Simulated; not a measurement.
Input file:

```
crystal:
  lattice:
    - [6.1402367086, -1.5237836756, 0.0]
    - [6.1402367086, 1.5237836756, 0.0]
    - [-1.3841308865, 0.0, 5.6503488592]
  atoms:
    - { symbol: Ga, position: [0.3411617, 0.3411617, 0.68526966] }
    - { symbol: Ga, position: [0.6588383, 0.6588383, 0.31473034] }
    - { symbol: Ga, position: [0.9095256, 0.9095256, 0.205214] }
    - { symbol: Ga, position: [0.0904744, 0.0904744, 0.794786] }
    - { symbol: O, position: [0.50353087, 0.50353087, 0.74333591] }
    - { symbol: O, position: [0.49646913, 0.49646913, 0.25666409] }
    - { symbol: O, position: [0.82662894, 0.82662894, 0.43676984] }
    - { symbol: O, position: [0.17337106, 0.17337106, 0.56323016] }
    - { symbol: O, position: [0.16450498, 0.16450498, 0.10915408] }
    - { symbol: O, position: [0.83549502, 0.83549502, 0.89084592] }
basis:
  ecutwfc: 420
kpoints:
  mp_grid: { grid: [8, 8, 4] }
hamiltonian:
  xc: pbe
scf:
  occupations: { method: gaussian, width: 0.02 }
output:
  forces: true
  stress: true
  eigenvalues: true
  write_density: true
  write_potential: true
  elf: true
  volumetric_format: npy
relax:
  adjacent_minimum: "off"
  f_tol: 0.005
  max_steps: 80
  cell: { stress_tol: 0.05 }
```

Run with:

```sh
dft run input.yaml --threads 8 --pin off --max-ram 16384MiB --backend cpu --events-out ev --progress --plain --runs-dir out
```

Below, planes, directions and counts refer to the conventional cell (a = 12.45 Å, b = 3.08 Å, c = 5.88 Å, α = 90.00°, β = 103.70°, γ = 90.00°).

The fields are those of the relaxed geometry.

Space group C2/m; a cell that goes back to a database of computed crystals (as listed there, or changed since), not necessarily the ambient phase.

These are results of DFT PBE, scalar-relativistic, plane waves, PAW, not measurements.

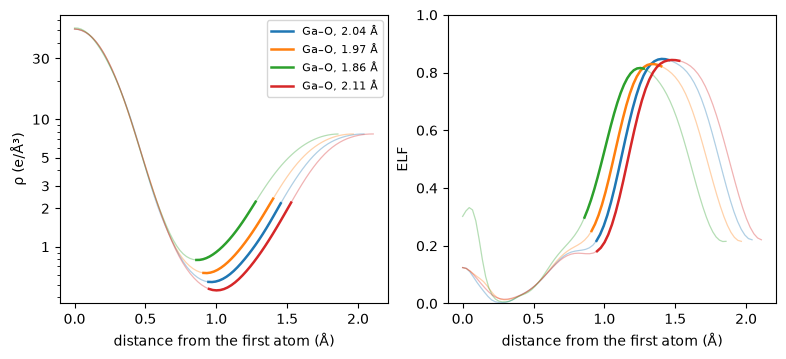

Ga2O3. Valence electron density and ELF along straight lines between neighbouring atoms. Thin, pale parts lie inside the atomic spheres.

In a PAW calculation such maps are meaningful between the atoms, not at the nuclei.

What can be read from the curves?

Answer. Ga–O (2.04 Å): ρ is about 0.54 e/Å³ halfway; the ELF peaks at about 0.85 in the valence shell of O, 0.6 Å from its nucleus, and is about 0.30 at the midpoint.
Ga–O (1.97 Å): ρ is about 0.64 e/Å³ halfway; the ELF peaks at about 0.85 in the valence shell of O, 0.6 Å from its nucleus, and is about 0.35 at the midpoint.
Ga–O (1.86 Å): ρ is about 0.81 e/Å³ halfway; the ELF peaks at about 0.80 in the valence shell of O, 0.6 Å from its nucleus, and is about 0.40 at the midpoint.
Ga–O (2.11 Å): ρ at the midpoint is about 0.47 e/Å³; the ELF peaks at about 0.85 in the valence shell of O, 0.6 Å from its nucleus, and is about 0.25 at the midpoint: no localised pair shows between them.

Timing: the PBE cell relaxation behind this (10 atoms in its input) took 30 s of wall time on 8 threads of Arm Neoverse V2, with a peak memory of 0.82 GiB. The host was shared, so the time is rough. The program was a development build.
